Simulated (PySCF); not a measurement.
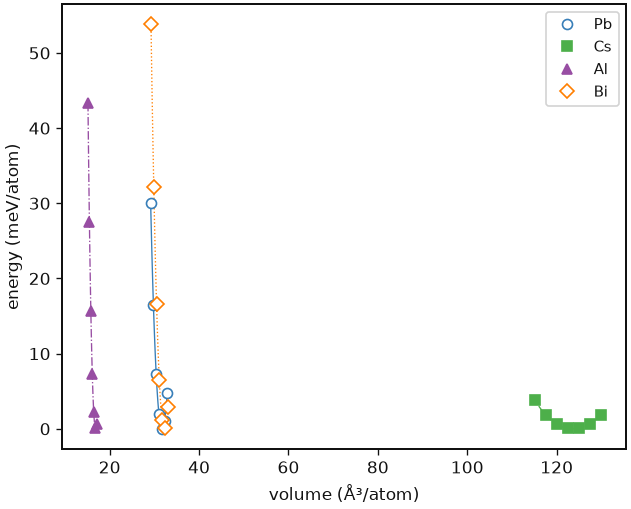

The plot gives the computed energy against volume, with one curve for each element, for Al, Bi, Cs and Pb (all in space group Im-3m (No. 229)).

Computed with PySCF 2.14.0: periodic DFT in Gaussian orbitals, no spin polarisation; energies at scaled volumes of the given cell, shape and fractions fixed, counted from the fit's minimum, third-order Birch-Murnaghan fit. Level: PBE.

- occupations: Fermi–Dirac
- smearing width: 0.05 eV
- potentials: DZVP MOLOPT SR/GTH PBE

Settings that differ: Pb: density cutoff 58 Ha, k mesh 9×9×9; Cs: density cutoff 50 Ha, k mesh 6×6×6; Al: density cutoff 50 Ha, k mesh 12×12×12; Bi: density cutoff 50 Ha, k mesh 10×10×10.

The numbers behind the figure:

Pb:
```json
{"volume (Å³/atom)": "29.17", "energy (meV/atom)": "30.09"}
{"volume (Å³/atom)": "29.79", "energy (meV/atom)": "16.51"}
{"volume (Å³/atom)": "30.41", "energy (meV/atom)": "7.27"}
{"volume (Å³/atom)": "31.03", "energy (meV/atom)": "1.93"}
{"volume (Å³/atom)": "31.65", "energy (meV/atom)": "0.02"}
{"volume (Å³/atom)": "32.27", "energy (meV/atom)": "1.10"}
{"volume (Å³/atom)": "32.90", "energy (meV/atom)": "4.78"}
```

Cs:
```json
{"volume (Å³/atom)": "115.1", "energy (meV/atom)": "3.85"}
{"volume (Å³/atom)": "117.6", "energy (meV/atom)": "1.84"}
{"volume (Å³/atom)": "120.0", "energy (meV/atom)": "0.62"}
{"volume (Å³/atom)": "122.5", "energy (meV/atom)": "0.06"}
{"volume (Å³/atom)": "124.9", "energy (meV/atom)": "0.10"}
{"volume (Å³/atom)": "127.4", "energy (meV/atom)": "0.70"}
{"volume (Å³/atom)": "129.8", "energy (meV/atom)": "1.80"}
```

Al:
```json
{"volume (Å³/atom)": "15.15", "energy (meV/atom)": "43.39"}
{"volume (Å³/atom)": "15.47", "energy (meV/atom)": "27.52"}
{"volume (Å³/atom)": "15.79", "energy (meV/atom)": "15.64"}
{"volume (Å³/atom)": "16.12", "energy (meV/atom)": "7.32"}
{"volume (Å³/atom)": "16.44", "energy (meV/atom)": "2.24"}
{"volume (Å³/atom)": "16.76", "energy (meV/atom)": "0.10"}
{"volume (Å³/atom)": "17.08", "energy (meV/atom)": "0.65"}
```

Bi:
```json
{"volume (Å³/atom)": "29.25", "energy (meV/atom)": "53.80"}
{"volume (Å³/atom)": "29.87", "energy (meV/atom)": "32.18"}
{"volume (Å³/atom)": "30.49", "energy (meV/atom)": "16.60"}
{"volume (Å³/atom)": "31.12", "energy (meV/atom)": "6.45"}
{"volume (Å³/atom)": "31.74", "energy (meV/atom)": "1.13"}
{"volume (Å³/atom)": "32.36", "energy (meV/atom)": "0.14"}
{"volume (Å³/atom)": "32.98", "energy (meV/atom)": "2.96"}
```

Keep in mind: spin-orbit coupling left out, heavy elements (Pb, Bi).

Time and hardware: 4 timed runs behind this took 9 to 17 min of wall time each, on 2 threads of Arm Neoverse V2 or Intel Xeon at 2.5 GHz (Skylake/Cascade Lake). The hosts were shared with other jobs, which can slow a run.
